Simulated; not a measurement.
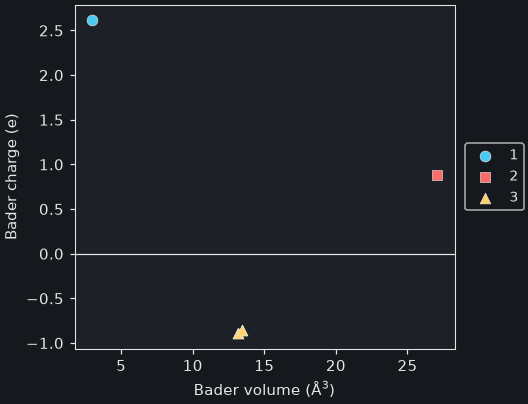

Bader charges of the atoms (positive: electrons lost), against the volumes of their basins.

System: AlTlF₄, space group P4/mmm (No. 123), 6 atoms in the cell, a database entry, rescaled.

Method: DFT with PBE, PAW plane waves, no spin polarisation, 7×7×4 k mesh, 420 eV cutoff.

**Which number is which element?**

1 is Al; 2 is Tl; 3 is F. The Bader charges are Al +2.61 e, Tl +0.88 e and F −0.87 e.

The atoms aren't at rest in this cell (largest force 1.0 eV/Å), so the relaxed material can differ. The cell is at 7 GPa in this functional. Spin-orbit coupling is left out, which matters for Tl.

Timing: the run behind this (6 atoms in its input) took 41 s of wall time on one thread (processor not recorded). The program was a development build.
